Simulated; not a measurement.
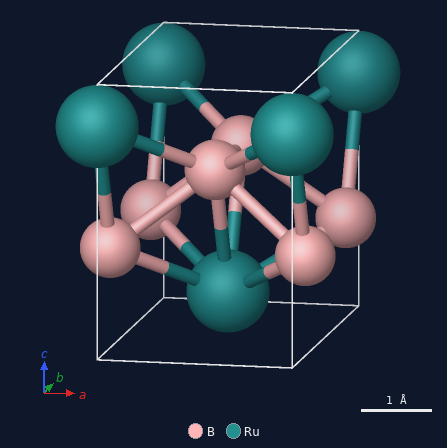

We look at a ball-and-stick model of the crystal slightly off an axis. Atoms at the boundary of the conventional unit cell (the box) are drawn once for each face, edge or corner they touch. Cell: a = 2.88 Å, b = 4.65 Å, c = 4.05 Å, α = 90.00°, β = 90.00°, γ = 90.00°.

It goes back to a structure as deposited in the Crystallography Open Database. Earlier steps of the study may have refined or changed the cell and positions. It went into a calculation with the program.

Q: Describe the crystal.

A: The solid is B₂Ru. The space group is Pmmn (No. 59); the lattice is primitive orthorhombic. With Z = 2, the cell contains 4 B, 2 Ru. About every B there are four Ru and three B (about 2.2 to 2.3 Å to Ru, 1.8 to 1.9 Å to B). Around each Ru lie eight B at about 2.2 to 2.3 Å. Some metal-metal contacts may not be counted. The bonds build a three-dimensional framework.

Electronic-structure method: unnamed code, DFT PBE, scalar-relativistic, plane waves, PAW. Parameters: wavefunction cutoff 420 eV, k-point mesh 12×8×10, Gaussian smearing of 0.1 eV, no spin polarisation.

Q: Does it come out as a metal, or with a gap?

A: No gap: in this calculation bands cross the Fermi level.

Q: Give the Bader charge of each element.

A: B -0.09 e; Ru +0.17 e.

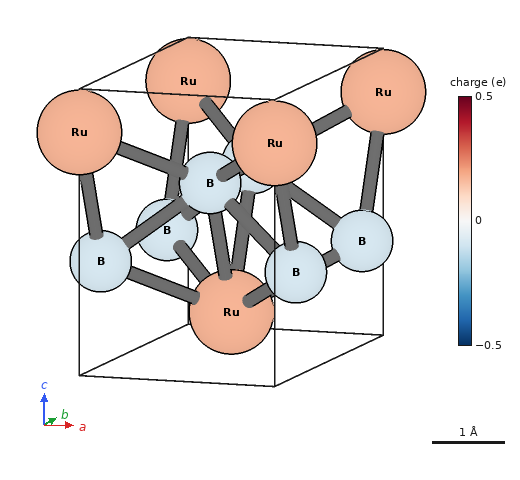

The atoms coloured by those charges. The run's cell of 6 atoms is drawn.

Q: Does this geometry sit at a stationary point of the energy?

A: Yes. All forces vanish to within 0.01 eV/Å. The pressure is 0.0 GPa, close to zero.

Run time: the PBE single point behind this (6 atoms in its input) needed 53 s (wall time) on 2 threads of Arm Neoverse V2, with a peak memory of 0.82 GiB. Launch command: `dft run input.yaml --threads 2 --pin off --max-ram 5120MiB --backend cpu --events-out ev --progress --plain --runs-dir out`. The host was shared, so the time is rough. The program was a development build.
